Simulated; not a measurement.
## GaAgTe2: a changed input and its effect

System: GaAgTe2 (I-42d, 8 atoms in the cell).
Method of run 1: DFT, PBE, dispersion d3bjatm, plane waves, PAW, no spin polarisation.

The structure derives from an entry of the Crystallography Open Database. Text and figures count atoms from 1; the logs count them from 0 in places.

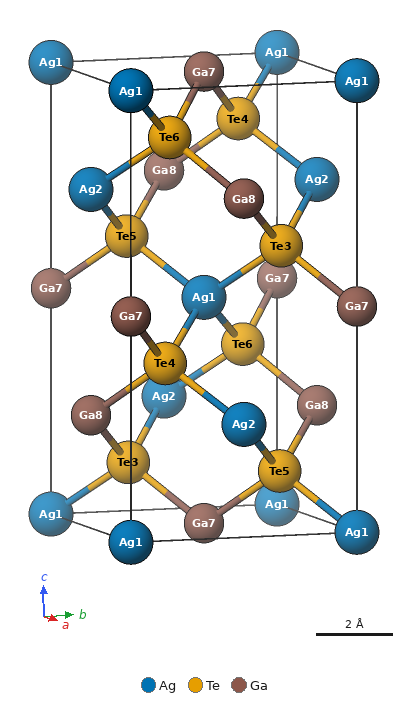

Figure 1. The structure (ball-and-stick view of the cell 2 times as large as that of the calculation, set on its symmetry axes, seen slightly off an axis; atoms are numbered from 1 in the order of the input). Near neighbours in the crystal (not all of them lie inside the picture): Ag has 4 Te at 2.75 Å; Te has 2 Ag at 2.75 Å and 2 Ga at 2.67 Å; Ga has 4 Te at 2.67 Å.

## Input, run 1
```yaml
crystal:
  lattice:
    - [0.0, 6.367023, 0.0]
    - [6.367023, 0.0, 0.0]
    - [3.183512, 3.183512, -6.045027]
  atoms:
    - { symbol: Ag, position: [0.0, 0.0, 0.0] }
    - { symbol: Ag, position: [0.75, 0.25, 0.5] }
    - { symbol: Te, position: [0.375, 0.385, 0.75] }
    - { symbol: Te, position: [0.615, 0.125, 0.25] }
    - { symbol: Te, position: [0.875, 0.865, 0.75] }
    - { symbol: Te, position: [0.135, 0.625, 0.25] }
    - { symbol: Ga, position: [0.5, 0.5, 0.0] }
    - { symbol: Ga, position: [0.25, 0.75, 0.5] }
  symmetry: { tolerance: 0.0003 }
kpoints:
  mp_grid: { grid: [3, 3, 3], shift: [0, 0, 0] }
magnetization:
  spin_polarized: false
scf:
  occupations: { method: fermi_dirac }
hamiltonian:
  pseudopotentials: { kind: paw }
  xc: pbe
  dispersion: d3bjatm
basis:
  ecutwfc: 420
output:
  forces: true
  stress: true
  eigenvalues: true
```

Command:
```bash
dft run input.yaml --threads 1 --pin off --max-ram 2560MiB --backend cpu --events-out ev --progress --plain --runs-dir out
```

Hardware: 1 thread of AMD EPYC (Zen 3), 192 GiB of memory available, shared host.

## Output, shortened to warnings, some set-up lines, iterations and results (run 1)
```
Basis set: ecut = 420 eV, 4813 PW (Γ), exchange–correlation on 90×90×108 points (8 copies of the dense FFT grid, shifted against one another)
Symmetry: 8 space group operations
k-points: 6 of 27 (time reversal used)
Initial density: superposition of atomic densities (neutral atoms: chi_scale 0, normalization atom), corrected by the library's trained network
[...]
SCF iter   1: F=—  HF=-50671.827999 eV  |F-HF|=—  |Δ(HF+E_count)|=         —  Δρ=6.56e-4  dr2=8.59e-4  ethr=1.77e-3  ⟨swp⟩=6.8  Hψ=1778  notcnv=0  defer=5
SCF iter   2: F=—  HF=-50671.828830 eV  |F-HF|=—  |Δ(HF+E_count)|=   8.31e-4  Δρ=4.32e-4  dr2=5.34e-4  ethr=6.71e-7  ⟨swp⟩=3.0  Hψ=1078  notcnv=0  defer=7
SCF iter   3: F=—  HF=-50671.829061 eV  |F-HF|=—  |Δ(HF+E_count)|=   2.31e-4  Δρ=1.61e-4  dr2=6.63e-5  ethr=4.17e-7  ⟨swp⟩=2.0  Hψ=601  notcnv=0  defer=7
SCF iter   4: F=—  HF=-50671.829012 eV  |F-HF|=—  |Δ(HF+E_count)|=   4.84e-5  Δρ=5.96e-5  dr2=8.54e-6  ethr=5.18e-8  ⟨swp⟩=2.0  Hψ=708  notcnv=0  defer=7
SCF iter   5: F=—  HF=-50671.829015 eV  |F-HF|=—  |Δ(HF+E_count)|=   2.44e-6  Δρ=2.84e-5  dr2=2.93e-6  ethr=6.67e-9  ⟨swp⟩=2.8  Hψ=830  notcnv=0  defer=7
SCF iter   6: F=—  HF=-50671.829016 eV  |F-HF|=—  |Δ(HF+E_count)|=   1.66e-6  Δρ=1.22e-5  dr2=5.18e-7  ethr=2.29e-9  ⟨swp⟩=2.0  Hψ=666  notcnv=0  defer=7
SCF iter   7: F=—  HF=-50671.829017 eV  |F-HF|=—  |Δ(HF+E_count)|=   2.72e-7  Δρ=7.47e-6  dr2=1.70e-7  ethr=4.05e-10  ⟨swp⟩=2.0  Hψ=666  notcnv=0  defer=7
SCF iter   8: F=-50671.829017 eV  HF=-50671.829017 eV  |F-HF|=2.92e-8  |Δ(HF+E_count)|=   4.23e-8  Δρ=2.95e-6  dr2=2.76e-8  ethr=7.81e-11  ⟨swp⟩=10.5  Hψ=1849  notcnv=0
SCF 1 converged in 8 iterations: F = -50671.829017 eV  dr2 = 2.76e-8
SCF converged after 8 iterations
Free energy (F): -50671.829017 eV
Harris-Foulkes:  -50671.829017 eV  (|F-HF|=2.92e-8)
Internal energy: -50671.815100 eV  (E = F + TS)
E sigma→0 (E₀):  -50671.822058 eV
Entropy (-TS):   -0.013917 eV (-1.740 meV/atom)
Fermi energy:    8.006962 eV
--- Per-component energies (eV) ---
  E_band       = -2031.024165
  E_kinetic    = 2007.216744
  E_local      = -16727.104722  (includes V_loc(G=0)·N_el)
  E_nonlocal   = -228.738683
  E_hartree    = 8544.198879
  E_xc         = -1002.429937
  E_vxc        = -998.739857  (∫ρ·V_xc dr)
  E_paw        = -30435.287995  (= ΣΔE_a)
  E_vpaw       = -3172.069426  (= ΣTr[D̂ρ^β])
  E_aug_tail   = -0.000305  (compensation charges beyond the density's cutoff)
  E_ewald      = -12827.005679
  E_disp       = -2.663401  (pairwise vdW)
  E_smearing   = -0.013917  (= −TS)
  E_closure    = 0.000000  (closes the sum)
  Σ components = -50671.829017   (vs F -50671.829017, Δ=0.00e0)
--- Forces (eV/Å), atoms counted from 1 ---
  atom   1  Ag    -0.00000000    -0.00000000     0.00000000
  atom   2  Ag     0.00000000    -0.00000000     0.00000000
  atom   3  Te     0.29490323    -0.00000000     0.00000001
  atom   4  Te     0.00000000    -0.29490323    -0.00000001
  atom   5  Te    -0.29490323     0.00000000    -0.00000001
  atom   6  Te    -0.00000000     0.29490323     0.00000001
  atom   7  Ga     0.00000000    -0.00000000    -0.00000000
  atom   8  Ga     0.00000000    -0.00000000     0.00000000
  max |Σ_I F_I| component: 1.17e-16 eV/Å
--- Stress (GPa, compression-positive) ---
       -0.592608       0.000000      -0.000000
        0.000000      -0.592608      -0.000000
       -0.000000      -0.000000      -0.249552
  P = ⅓ Tr σ = -0.4783 GPa (-4.783 kbar)
```

The input of run 2 differs as follows (lines with − go, lines with + come):
```diff
-  symmetry: { tolerance: 0.0003 }
+  symmetry: { detect: false }
-  dispersion: d3bjatm
+  hubbard: { sites: [{ species: Ag, l: d, u_eff: 5.0 }], double_counting: amf }
```

How does run 2 compare with run 1?

The total energies belong to different models, so their difference says nothing on which is more stable or more accurate. The pressure goes from −0.48 to 1.41 GPa. The SCF takes 10 iterations against 8. The irreducible k-points go from 6 to 14. On the same kind of shared host run 2 took about 3.5 times as long. The two runs start from different initial densities, which also moves the count.

## Output, shortened to warnings, some set-up lines, iterations and results (run 2)
```
Basis set: ecut = 420 eV, 4813 PW (Γ), exchange–correlation on 90×90×108 points (8 copies of the dense FFT grid, shifted against one another)
Symmetry: 1 space group operations
k-points: 14 of 27 (time reversal used)
Initial density: superposition of atomic densities (chi_scale 0.1, normalization cell, long waves of neutral atoms under a Hubbard term (reshape's long-wave potential 0.00 eV rms, cloud 2.83 Å wide))
[...]
SCF iter   1: F=—  HF=-50669.423788 eV  |F-HF|=—  |Δ(HF+E_count)|=         —  Δρ=2.63e-2  dr2=1.46e0  ethr=1.11e-3  ⟨swp⟩=2.0  Hψ=5105  notcnv=0
SCF iter   2: F=—  HF=-50669.201011 eV  |F-HF|=—  |Δ(HF+E_count)|=   2.23e-1  Δρ=1.34e-2  dr2=2.98e-1  ethr=1.11e-3  ⟨swp⟩=2.7  Hψ=1544  notcnv=0
SCF iter   3: F=—  HF=-50669.163636 eV  |F-HF|=—  |Δ(HF+E_count)|=   3.74e-2  Δρ=6.13e-3  dr2=8.32e-2  ethr=2.33e-4  ⟨swp⟩=2.3  Hψ=2027  notcnv=0  defer=2
SCF iter   4: F=—  HF=-50669.162771 eV  |F-HF|=—  |Δ(HF+E_count)|=   8.65e-4  Δρ=1.84e-3  dr2=1.56e-2  ethr=6.50e-5  ⟨swp⟩=2.7  Hψ=1537  notcnv=0  defer=2
SCF iter   5: F=—  HF=-50669.163985 eV  |F-HF|=—  |Δ(HF+E_count)|=   1.21e-3  Δρ=8.90e-4  dr2=5.32e-3  ethr=1.22e-5  ⟨swp⟩=2.0  Hψ=1315  notcnv=0  defer=2
SCF iter   6: F=—  HF=-50669.165168 eV  |F-HF|=—  |Δ(HF+E_count)|=   1.18e-3  Δρ=4.33e-4  dr2=6.72e-4  ethr=4.15e-6  ⟨swp⟩=2.0  Hψ=1553  notcnv=0  defer=2
SCF iter   7: F=—  HF=-50669.165977 eV  |F-HF|=—  |Δ(HF+E_count)|=   8.09e-4  Δρ=1.56e-4  dr2=7.12e-5  ethr=5.25e-7  ⟨swp⟩=2.0  Hψ=1557  notcnv=0  defer=2
SCF iter   8: F=—  HF=-50669.166048 eV  |F-HF|=—  |Δ(HF+E_count)|=   7.13e-5  Δρ=3.86e-5  dr2=4.45e-6  ethr=5.56e-8  ⟨swp⟩=2.0  Hψ=1417  notcnv=0  defer=2
SCF iter   9: F=—  HF=-50669.166056 eV  |F-HF|=—  |Δ(HF+E_count)|=   8.04e-6  Δρ=1.30e-5  dr2=8.06e-7  ethr=3.48e-9  ⟨swp⟩=2.0  Hψ=1573  notcnv=0  defer=18
SCF iter  10: F=-50669.166057 eV  HF=-50669.166057 eV  |F-HF|=3.84e-8  |Δ(HF+E_count)|=   6.45e-7  Δρ=3.93e-6  dr2=5.13e-8  ethr=7.81e-11  ⟨swp⟩=9.4  Hψ=4888  notcnv=0
SCF 1 converged in 10 iterations: F = -50669.166057 eV  dr2 = 5.13e-8
SCF converged after 10 iterations
Free energy (F): -50669.166057 eV
Harris-Foulkes:  -50669.166057 eV  (|F-HF|=3.84e-8)
Internal energy: -50669.152109 eV  (E = F + TS)
E sigma→0 (E₀):  -50669.159083 eV
Entropy (-TS):   -0.013947 eV (-1.743 meV/atom)
Fermi energy:    8.007422 eV
--- Per-component energies (eV) ---
  E_band       = -2031.052284
  E_kinetic    = 2007.213825
  E_local      = -16727.086966  (includes V_loc(G=0)·N_el)
  E_nonlocal   = -228.741718
  E_hartree    = 8544.183836
  E_xc         = -1002.430714
  E_vxc        = -998.740668  (∫ρ·V_xc dr)
  E_hubbard    = -0.000448  (on-site DFT+U / exact-exchange correction)
  E_vhub       = -0.000896  (the Hubbard potential's part of the band-sum identity)
  E_paw        = -30435.283940  (= ΣΔE_a)
  E_vpaw       = -3172.056483  (= ΣTr[D̂ρ^β])
  E_aug_tail   = -0.000305  (compensation charges beyond the density's cutoff)
  E_ewald      = -12827.005679
  E_smearing   = -0.013947  (= −TS)
  E_closure    = 0.000000  (closes the sum)
  Σ components = -50669.166057   (vs F -50669.166057, Δ=0.00e0)
DFT+U double counting: amf (around mean field; hamiltonian.hubbard.double_counting)
--- Forces (eV/Å), atoms counted from 1 ---
  atom   1  Ag    -0.00000051    -0.00000048     0.00000001
  atom   2  Ag    -0.00000049    -0.00000052    -0.00000001
  atom   3  Te     0.29160786    -0.00000018    -0.00000057
  atom   4  Te    -0.00000022    -0.29160678     0.00000055
  atom   5  Te    -0.29160675     0.00000115    -0.00000053
  atom   6  Te     0.00000117     0.29160780     0.00000052
  atom   7  Ga    -0.00000047    -0.00000065     0.00000005
  atom   8  Ga    -0.00000058    -0.00000045     0.00000001
  max |Σ_I F_I| component: 1.17e-7 eV/Å
--- Stress (GPa, compression-positive) ---
        1.294991       0.000000       0.000004
        0.000000       1.294990       0.000004
        0.000004       0.000004       1.654155
  P = ⅓ Tr σ = 1.4147 GPa (14.147 kbar)
Occupation matrices written to [file]
```

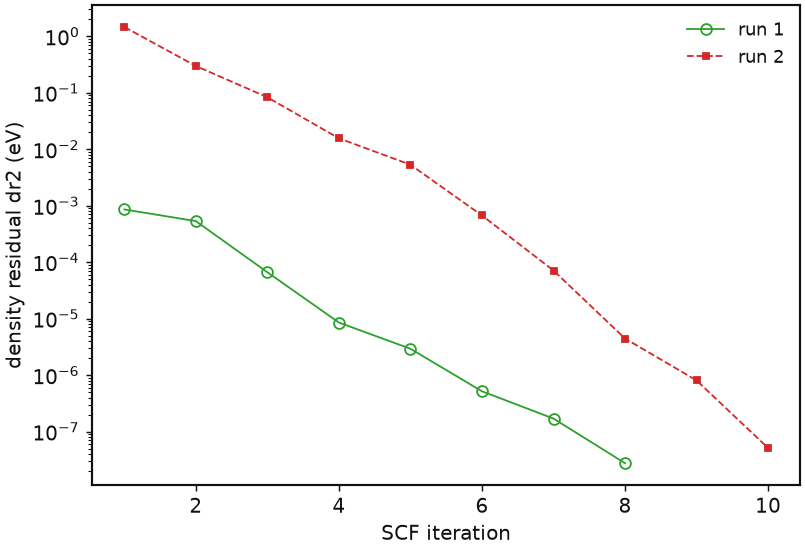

Figure 2. Convergence of the two runs: density residual dr2 against the SCF iteration. Run 1 takes 8 iterations in all, and run 2 takes 10.

## The two runs side by side

```tsv
quantity	run 1	run 2
outcome	converged	converged
free energy per atom (eV)	−6333.9786	−6333.6458
energy per atom, smearing taken to zero (eV)	−6333.9778	−6333.6449
pressure (GPa)	−0.48	1.41
largest force (eV/Å)	0.295	0.292
SCF iterations	8	10
irreducible k-points	6	14
plane waves at Γ	4813	4813
wall time (shared host)	8.7 s	30 s
```
